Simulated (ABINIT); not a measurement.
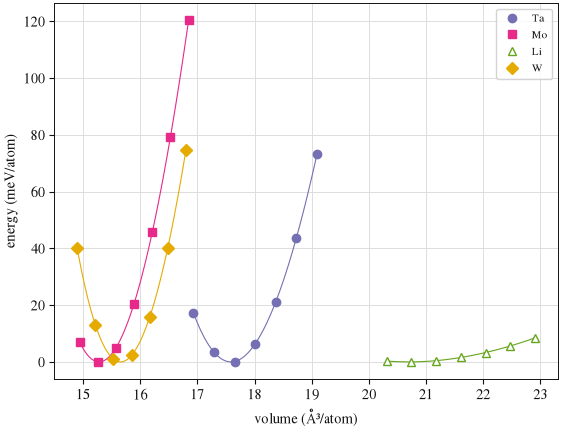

**Figure.** Energy against volume, with one curve for each element, for Li, Mo, Ta and W (all in space group Im-3m (No. 229)).

Settings that differ: Ta: wave cutoff 517 eV, k mesh 11×11×11; Mo: wave cutoff 408 eV, k mesh 12×12×12; Li: wave cutoff 408 eV, k mesh 11×11×11; W: wave cutoff 408 eV, k mesh 12×12×12.

The fitted equilibrium volumes, smallest first, are Mo 15.278, W 15.655, Ta 17.588, Li 20.699 Å³/atom. The fitted bulk moduli, smallest first, are Li 13.2, Ta 210.5, Mo 287.8, W 321.6 GPa.

Method: plane-wave DFT, no spin polarisation; energies at scaled volumes of the given cell, shape and fractions fixed, counted from the fit's minimum, third-order Birch-Murnaghan fit (ABINIT 10.8.3). Level: AM05.

- occupations: Fermi–Dirac
- smearing width: 0.05 eV
- potentials: JTH PAW PBE v2.0

Limits of the calculation: pressures at fixed basis lie under the slope of the energies; the cutoff is too low for a sound stress, which is left out (W).

One of the inputs:
```
ndtset 7
getwfk -1
scalecart1 3*0.9795861087
scalecart2 3*0.9864848297
scalecart3 3*0.9932883884
scalecart4 3*1.0000000000
scalecart5 3*1.0066227096
scalecart6 3*1.0131594038
scalecart7 3*1.0196128224

pp_dirpath "./"
pseudos "Li.GGA_PBE-JTH.xml"

acell 3*1.0 Angstrom
rprim
    -1.7546500000     1.7546500000     1.7546500000
     1.7546500000    -1.7546500000     1.7546500000
     1.7546500000     1.7546500000    -1.7546500000
ntypat 1
znucl 3
natom 1
typat 1
xred
     0.0000000000     0.0000000000     0.0000000000

ecut 15.0
pawecutdg 30.0

kptopt 1
ngkpt 11 11 11
nshiftk 1
shiftk 0.0 0.0 0.0

ixc -120135

nband 6
occopt 3
tsmear 0.05 eV

nstep 100
tolvrs 1.0e-9

iomode 3
prtwf 1
prtden 0
prteig 0
prtebands 0
enunit 2
```

Run as:
```bash
abinit run.abi > log 2>&1
```

Cost: 4 timed runs behind this (AM05 equation of state) took 27 to 56 s of wall time each, on one thread of Arm Neoverse V1 or Intel Xeon Platinum 8488C (Sapphire Rapids). The hosts were shared with other jobs, which can slow a run.
